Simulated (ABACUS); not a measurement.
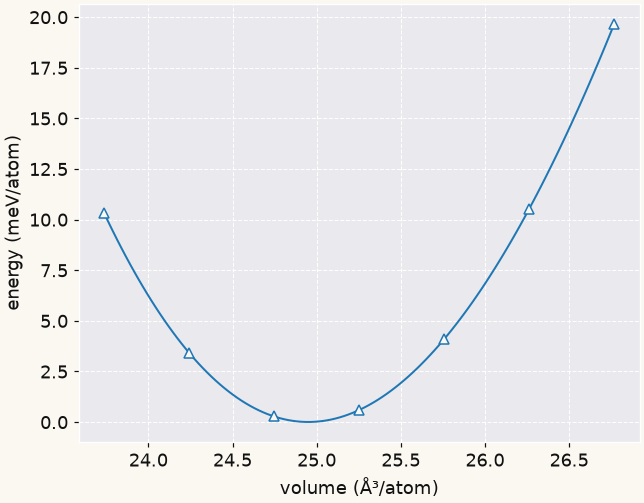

The plot gives the computed energy against volume for Sc, space group I4/mmm (No. 139).

The given structure:
```xyz
1
Lattice="-1.9172 1.9172 1.7176 1.9172 -1.9172 1.7176 1.9172 1.9172 -1.7176" Properties=species:S:1:pos:R:3 pbc="T T T"
Sc    0.0000    0.0000    0.0000
```

Method: DFT in plane waves or numerical atomic orbitals with pseudopotentials, no spin polarisation; energies at scaled volumes of the given cell, shape and fractions fixed, counted from the fit's minimum, third-order Birch-Murnaghan fit (ABACUS 3.10.1). Level: PBE.

- k mesh: 10×10×10
- occupations: Fermi–Dirac
- smearing width: 0.05 eV
- potentials: PseudoDojo NC SR 0.4.1 PBE standard
- wave cutoff: 1361 eV
- density cutoff: 5442 eV
- program settings: basis DZP

Q: What equilibrium volume and bulk modulus follow from the curve?

A: A third-order Birch–Murnaghan fit gives V0 = 24.95 Å³/atom, B0 = 52.4 GPa and B′ = 3.1.

Limits of the calculation: home made orbitals; the atomic fractions, and in a volume scan the shape, are frozen while scaling, which makes layered, chain and framework solids too stiff.

Time and hardware: 8 timed runs behind this (PBE equation of state) took 4.3 to 33 s of wall time each (median 4.8 s), on 4 MPI ranks of AMD EPYC 7B13 (Zen 3). Launch command: `OMP_NUM_THREADS=1 mpirun -np 4 abacus > log`. The hosts were shared with other jobs.
